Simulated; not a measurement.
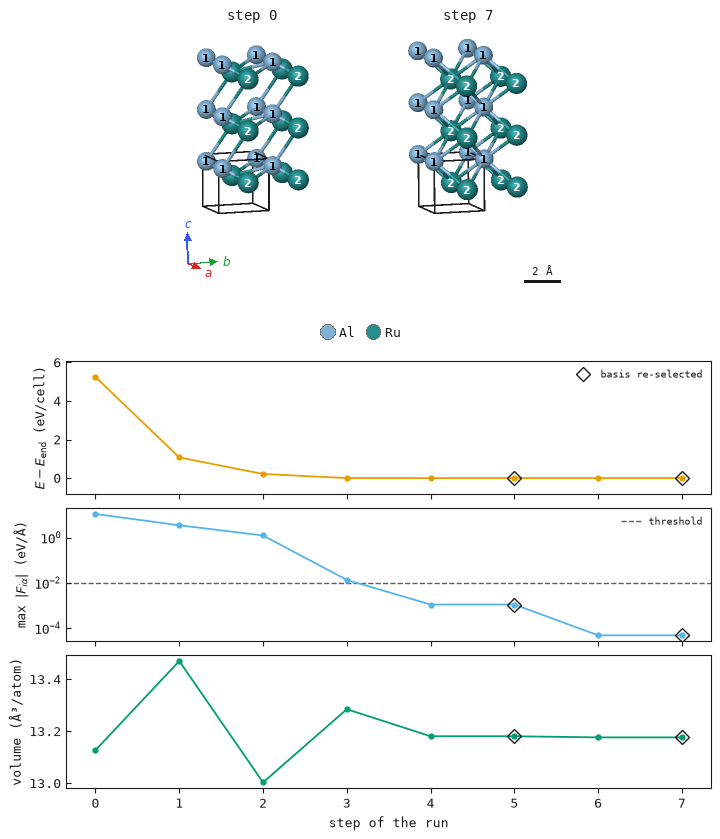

First and last geometry of a relaxation of solid AlRu (set up in P1), with the history of the run. The picture is a ball-and-stick view of the cell of the calculation, repeated 2 × 2 × 3 with one cell outlined, seen slightly off an axis.

Case: all atoms moved at random, sigma 0.4 Å for each component, cell strained at random, sigma 0.01; relaxed back.

Level of theory: DFT PBEsol, scalar-relativistic, plane waves, PAW. Set-up: plane-wave cutoff 420 eV; k-point mesh 12 × 12 × 12; occupations gaussian; smearing width 0.15 eV; no spin polarisation; cell and atoms relaxed; force threshold 0.01 eV/Å; at most 80 steps.

### Read the history and describe the run.

It converged. After 5 accepted moves (7 points after the start) the energy has fallen by 5.247 eV per cell of the calculation. The largest force component goes from 11 to under 0.0001 eV/Å. The pressure goes from 74.37 to 0.00 GPa. The SCF was repeated twice at an unchanged geometry on a basis and grid sized afresh for the cell, which shifted the energy by less than 0.05 meV per cell of the calculation at most. The largest moves relative to the cell, 0.45 Å, are those of Al1 and Ru2. Al1 goes along [−1 −1 2]. Largest moves by element: Al 0.45 Å, Ru 0.45 Å. Cell: a 2.960 → 2.976 Å (+0.5 %), b 2.982 → 2.976 Å (−0.2 %), c 2.974 → 2.976 Å (0.0 %), α 89.2° → 90.0°, β 90.3° → 90.0°, γ 89.1° → 90.0°. Volume +0.4 %. Among the contacts that change: Al1–Ru2 3.429 → 2.577 Å, Al1–Ru2 (another image) 1.785 → 2.577 Å, Al1–Ru2 (another image) 3.118 → 2.577 Å, Al1–Ru2 (another image) 3.092 → 2.577 Å. New near contacts form, among them: Al1–Ru2 (3.12 → 2.58 Å), Al1–Ru2 (3.43 → 2.58 Å). Among the angles between lasting bonds that change: Ru2–Al1–Ru2 141.7° → 180.0°, Al1–Ru2–Al1 141.7° → 180.0°, Al1–Ru2–Al1 140.6° → 109.5°. Within 0.06 Å the space group is Cm at the start and Pm-3m at the end; at a tighter tolerance it can be lower.

Timing: the PBEsol cell relaxation behind this (2 atoms in its input) took 4.5 min of wall time on one thread of Arm Neoverse V1, with a peak memory of 0.65 GiB. The command was `dft run input.yaml --threads 1 --pin off --max-ram 2560MiB --backend cpu --events-out ev --progress --plain --runs-dir out`. The host was shared, and the program was a development build.
